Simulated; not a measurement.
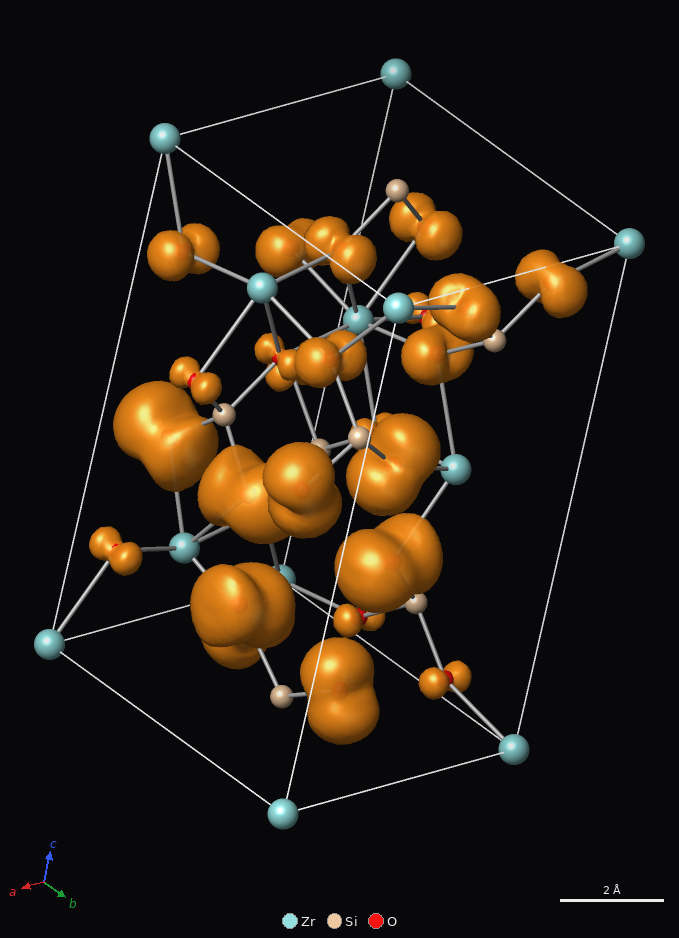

The picture shows: Zr5Si6O24 (cell with a defect). Isosurfaces of the spin density at +0.02 (orange) and −0.02 e/Å³ (purple), seen at an oblique angle. Sticks mark near contacts.

Spin-polarised.

The calculation used DFT PBEsol, scalar-relativistic, plane waves, PAW.

In a PAW calculation such maps are meaningful between the atoms, not at the nuclei.

```
Zr Si O
1.0
     0.00000   -6.61617    0.00000
     6.61617    0.00000    0.00000
    -3.30809    3.30809    8.96541
Zr Si O
5 6 24
Direct
  0.33308 0.33239 0.66662
  0.99960 0.99888 0.99957
  0.58212 0.08143 0.16461
  0.25050 0.74990 0.50162
  0.91634 0.41563 0.83310
  0.50002 0.49934 0.00045
  0.16633 0.16565 0.33311
  0.83262 0.83197 0.66575
  0.07954 0.57881 0.15942
  0.75316 0.25242 0.50679
  0.41633 0.91565 0.83311
  0.62411 0.43836 0.87867
  0.28748 0.10430 0.21044
  0.97974 0.78082 0.56350
  0.02086 0.70471 0.04195
  0.68720 0.35430 0.37469
  0.35751 0.04386 0.71559
  0.02079 0.33544 0.04192
  0.68714 0.01848 0.37465
  0.35754 0.66990 0.71562
  0.92253 0.10434 0.21041
  0.58319 0.78095 0.56362
  0.25416 0.43847 0.87864
  0.55097 0.35218 0.10268
  0.22757 0.04449 0.45576
  0.89352 0.70789 0.78755
  0.97759 0.64463 0.29149
  0.62726 0.31118 0.62426
  0.28814 0.97444 0.95064
  0.31345 0.64480 0.29159
  0.99653 0.31113 0.62427
  0.66209 0.97442 0.95058
  0.22765 0.40945 0.45581
  0.89363 0.07783 0.78757
  0.55107 0.74875 0.10264
```

**Which atoms carry the moments, and with what signs?**

The largest spin moments sit on O: +0.4 μB (×4) in one cell of 35 atoms, with smaller moments on other sites: O (up to +0.22 μB): parallel moments (a ferromagnetic arrangement) in this solution. The cell of the calculation (35 atoms) carries 4.0 μB of net spin moment. Only one sign reaches the isovalue.

Run time: the PBEsol relaxation behind this (35 atoms in its input) took 87 s of wall time on 8 threads of Arm Neoverse V2, with a peak memory of 2.5 GiB. Launch command: `dft run input.yaml --threads 8 --pin off --max-ram 16384MiB --backend cpu --events-out ev --progress --plain --runs-dir out`. The host was shared, so the time is rough. The program was a development build.
